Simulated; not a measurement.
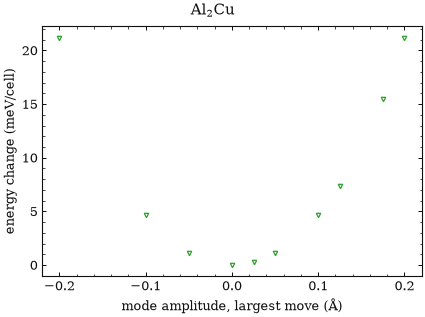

The picture above shows the energy change against mode amplitude for Al₂Cu, space group P4/mmm (No. 123).

The given structure:
```xyz
6
Lattice="4.0842 0.0000 0.0000 0.0000 4.0842 2.8464 0.0000 -4.0842 2.8464" Properties=species:S:1:pos:R:3 pbc="T T T"
Al    2.0421    0.0000    4.2696
Al    2.0421    0.0000    1.4232
Al    0.0000    2.0421    1.4232
Al    0.0000   -2.0421    1.4232
Cu    0.0000   -4.0842    2.8464
Cu    0.0000    0.0000    2.8464
```

Displacement pattern for amplitude 1 (x, y, z for each atom, in the order of the cell):
| atom | x | y | z |
| --- | --- | --- | --- |
| Al1 | 0.00 | 1.00 | 0.00 |
| Al2 | 0.00 | −1.00 | 0.00 |
| Al3 | 0.00 | 0.00 | 0.00 |
| Al4 | 0.00 | 0.00 | 0.00 |
| Cu5 | 0.00 | 0.00 | 0.00 |
| Cu6 | 0.00 | 0.00 | 0.00 |

Method: a normal mode of the cell frozen into a crystal at growing amplitude, by plane-wave density functional theory with PAW datasets, free energies less that of the undisturbed cell; scalar-relativistic. Level: PBEsol, no spin polarisation.

- wave cutoff: 420 eV
- k mesh: 12×10×10
- occupations: Gaussian
- smearing width: 0.15 eV
- k shift: (0, 0, 0) (mesh steps)
- start: relaxed

The points at mode amplitude −0.15, −0.05, 0.1 and 0.2 follow from computed ones by symmetry.

The points at mode amplitude −0.150 Å, 0.075 Å and 0.150 Å are left out of the plot. What values does the calculation give there?

```json
{"mode amplitude, largest move (Å)": "-0.150", "energy change (meV/cell)": "11.0"}
{"mode amplitude, largest move (Å)": "0.075", "energy change (meV/cell)": "2.6"}
{"mode amplitude, largest move (Å)": "0.150", "energy change (meV/cell)": "11.0"}
```

Time and hardware: 9 of the runs behind this (PBEsol single point; inputs of 6 atoms) took 19 s of wall time each, on 2 threads of Arm Neoverse V1. Launch command: `dft run input.yaml --threads 2 --pin off --max-ram 5120MiB --backend cpu --events-out ev --progress --plain --runs-dir out`. The hosts were shared, so the times are rough. The program was a development build.
